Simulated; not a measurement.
System: NbIr, space group P4/mmm (No. 123).

The given structure:
```cif
data_structure
_symmetry_space_group_name_H-M 'P 1'
_symmetry_Int_Tables_number 1
_cell_length_a 2.8613
_cell_length_b 2.8613
_cell_length_c 3.8695
_cell_angle_alpha 90.000
_cell_angle_beta 90.000
_cell_angle_gamma 90.000
_cell_volume 31.68
loop_
_atom_site_label
_atom_site_type_symbol
_atom_site_fract_x
_atom_site_fract_y
_atom_site_fract_z
_atom_site_occupancy
Nb1 Nb 0.50000 0.50000 0.50000 1
Ir1 Ir 0.00000 0.00000 0.00000 1
```

One of the inputs:
```
crystal:
  lattice:
    - [2.8440253344, 0.0, 0.0]
    - [0.0, 2.8440253344, 0.0]
    - [0.0, 0.0, 3.8478293586]
  atoms:
    - { symbol: Nb, position: [0.5, 0.5, 0.5] }
    - { symbol: Ir, position: [0.0, 0.0, 0.0] }
basis:
  ecutwfc: 500
kpoints:
  mp_grid: { grid: [14, 14, 12] }
hamiltonian:
  xc: r2scan
scf:
  occupations: { method: gaussian, width: 0.1 }
output:
  forces: true
  stress: true
  eigenvalues: true
relax:
  adjacent_minimum: "off"
  f_tol: 0.008
  max_steps: 50
  cell: { stress_tol: 0.08, p_target: 5.0 }
```

Run as:
```bash
dft run input.yaml --threads 1 --pin off --max-ram 1331MiB --backend cpu --events-out ev --progress --plain --runs-dir out
```

Calculation: volume, enthalpy and cell of a crystal along a series of hydrostatic pressures at zero temperature, keeping its symmetry; changes are against the given cell; the k mesh follows the cell and the gap; plane waves with PAW datasets, Γ-centred k mesh. Level: r2SCAN, no spin polarisation.

wave cutoff 500 eV; occupations Gaussian; k mesh at zero pressure 14×14×12; smearing width at zero pressure 0.1 eV.

The change of b equals the change of a.

Describe the result: the volume change and change of a against applied pressure. The applied pressure takes the values −2, 0, 2, 5, 10, 20, 40 GPa.

The volume change falls from 0.75 % at applied pressure −2 GPa to −10.79 % at 40 GPa. The change of a falls from 0.26 % at applied pressure −2 GPa to −4.02 % at 40 GPa. The solid is metallic at every point.

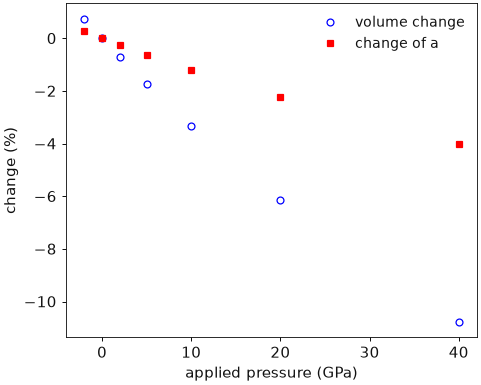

Run times: 7 timed runs behind this (inputs of 2 atoms) took 34 s to 1.8 min of wall time each (median 48 s), on one thread of Arm Neoverse V1 (where recorded). Of these: r2SCAN cell relaxation, 1.8 min. Some hosts were shared with other jobs. The program was a development build.
